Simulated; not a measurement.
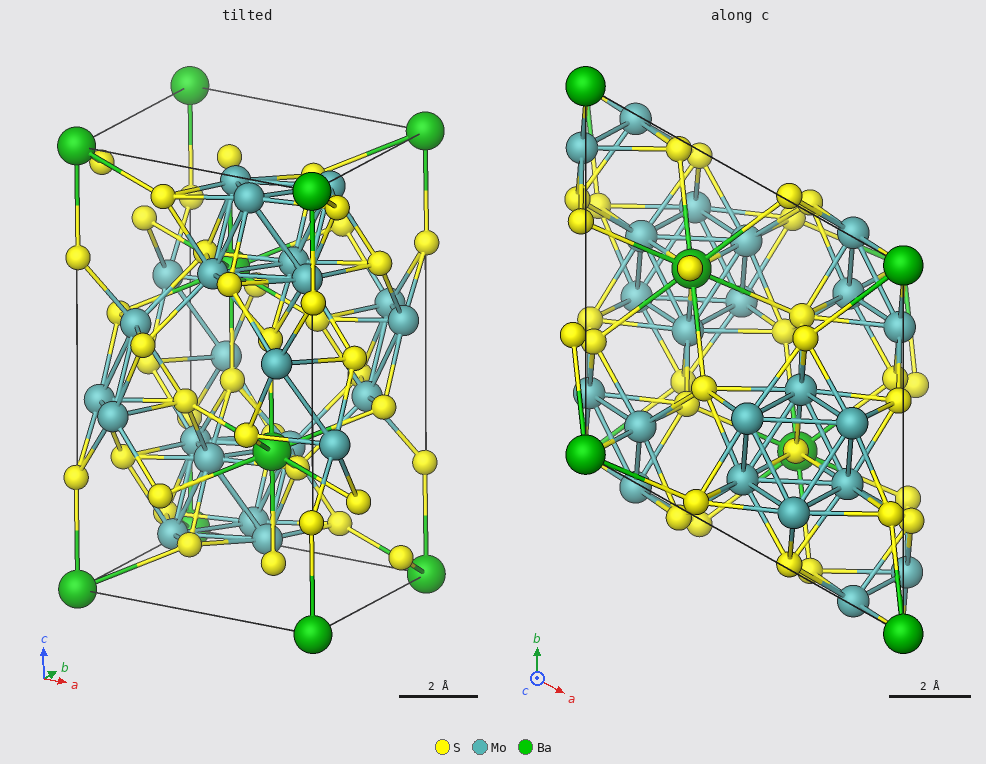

An orthographic ball-and-stick view of the structure, slightly off an axis and along the c axis. The lines enclose the drawn cell (a repeat of the simulation cell); boundary atoms appear with their images.

Cell parameters: a = 9.11 Å, b = 9.20 Å, c = 11.67 Å, α = 90.44°, β = 89.54°, γ = 119.43°.

Pairs joined by sticks: Ba–S up to 3.98 Å, Mo–Mo up to 2.83 Å, Mo–S up to 3.05 Å (cut-off distances).

The composition is BaMo6S8.

To which atoms is each Ba bonded?

Each Ba has eight S in a distorted cubic arrangement at about 2.9 to 3.2 Å. Some metal-metal contacts may not be counted.

Which atoms are bonded to Mo?

Each Mo has five S and four Mo (about 2.3 to 2.6 Å to S, 2.6 to 2.7 Å to Mo). Some metal-metal contacts may not be counted.

What is the topology of the bonding, in broad terms?

The bonds build a three-dimensional framework.

About the cell: it is a measured structure from the Crystallography Open Database, scaled to 96.9 % of the listed volume, and it is unrelaxed. It was the input of a calculation with the program.

At this level of theory the cell isn't at rest (compressed, at 6 GPa), so its distances can differ from those at equilibrium, the more so the softer the solid.

The run behind this (15 atoms in its input) took 2.9 min of wall time on one thread (processor not recorded). The program was a development build.
